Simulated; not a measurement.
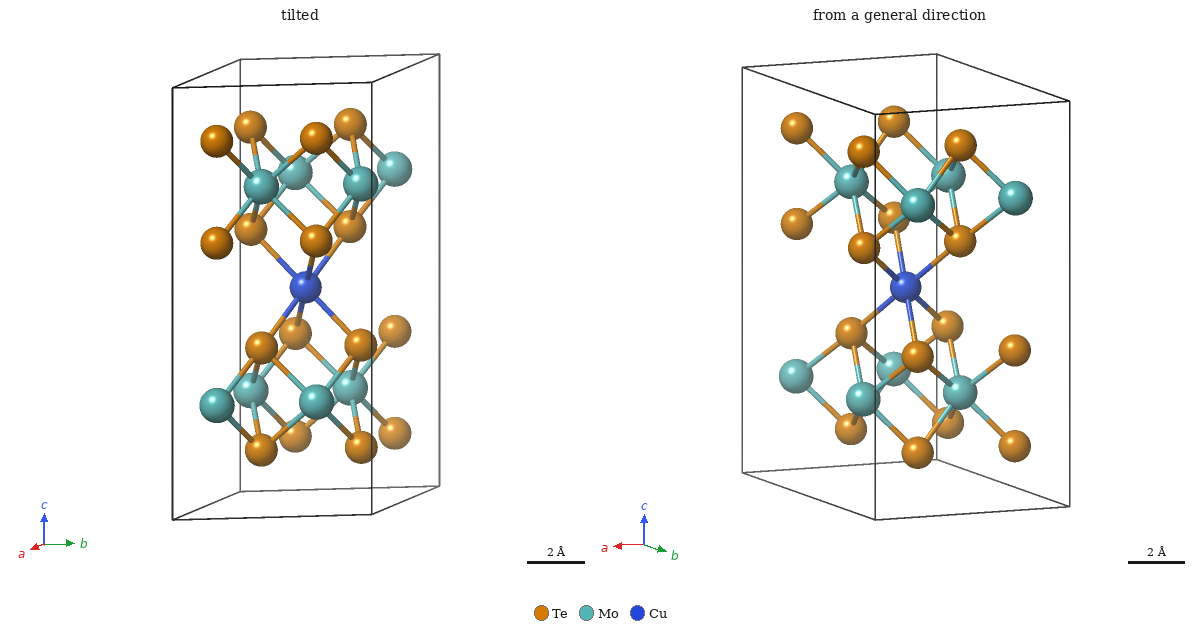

Shown here is a ball-and-stick view of the crystal, taken slightly off an axis and from a general direction. The wireframe shows the supercell. The host is Te$_{2}$Mo, in a cell of 24 sites, and the cell is neutral.

Spot the defect.

An interstitial copper atom. It is bonded to six Te in a distorted octahedral arrangement at about 2.8 Å.

Method used: DFT PBE, scalar-relativistic, plane waves, PAW. It ran with an energy cutoff of 420 eV, 2×2×2 k-mesh, Gaussian smearing of 0.01 eV, collinear spins.

Does the cell have a net magnetic moment?

No net moment in this solution.

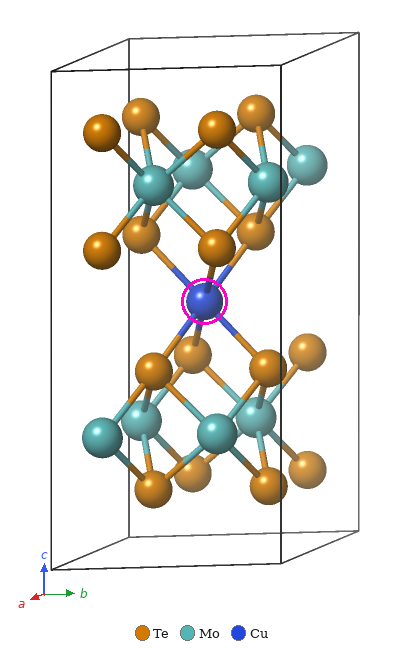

The same cell with a ring at the defect's site.

The atoms were relaxed in the host's cell with DFT PBE, scalar-relativistic, plane waves, PAW.

Run time: the PBE relaxation behind this (25 atoms in its input) needed 3.1 min (wall time) on 4 threads of Intel Xeon 6975P-C (Granite Rapids), with a peak memory of 4.1 GiB. The machine was shared with other jobs. The program was a development build.
